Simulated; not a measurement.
The calculation's input:

```
crystal:
  lattice:
    - [3.8661357901, 0.0, 0.0]
    - [0.0, 3.8661357901, 0.0]
    - [0.0, 0.0, 5.1401911232]
  atoms:
    - { symbol: Sn, position: [0.5, 0.0, 0.7741454103] }
    - { symbol: Sn, position: [0.0, 0.5, 0.2258545897] }
    - { symbol: O, position: [0.0, 0.0, 0.0] }
    - { symbol: O, position: [0.5, 0.5, 0.0] }
basis:
  ecutwfc: 420
kpoints:
  mp_grid: { grid: [10, 10, 8] }
hamiltonian:
  xc: pbe
scf:
  occupations: { method: gaussian, width: 0.02 }
output:
  forces: true
  stress: true
  eigenvalues: true
  write_density: true
  write_potential: true
  elf: true
  volumetric_format: npy
relax:
  adjacent_minimum: "off"
  f_tol: 0.01
  max_steps: 80
  cell: { stress_tol: 0.05 }
```

Command:

```sh
dft run input.yaml --threads 1 --pin off --max-ram 2560MiB --backend cpu --events-out ev --progress --plain --runs-dir out
```

Below, planes, directions and counts refer to the conventional cell (a = 3.87 Å, b = 3.87 Å, c = 5.08 Å, α = 90.00°, β = 90.00°, γ = 90.00°).

The fields are those of the run's last geometry, not of the input's.

Space group P4/nmm; a structure taken from a database or generated by program, which may or may not match a known phase.

These are results of an electronic-structure code, DFT PBE, scalar-relativistic, plane waves, PAW, not measurements.

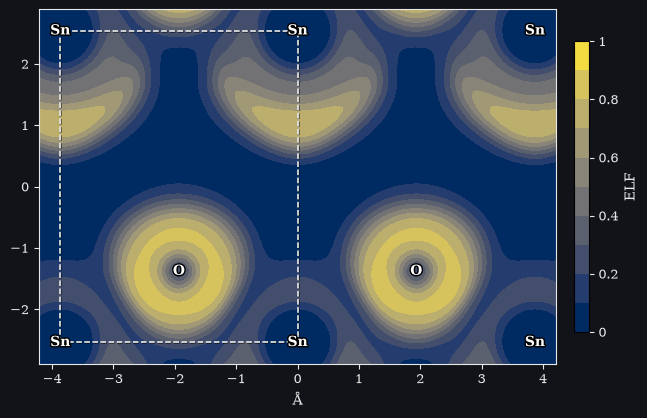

SnO. Electron localisation function on the (100) plane of the conventional cell.

Describe what can be read from this map.

The plane passes through Sn and O nuclei.
Sn–O (2.25 Å): the ELF peaks at about 0.85 in the valence shell of O, 0.6 Å from its nucleus, and is about 0.20 at the midpoint: no localised pair shows between them.

Run time: the PBE cell relaxation behind this (4 atoms in its input) took 38 s of wall time on one thread of Intel Xeon 6975P-C (Granite Rapids), with a peak memory of 0.5 GiB. The host was shared, so the time is rough. The program was a development build.
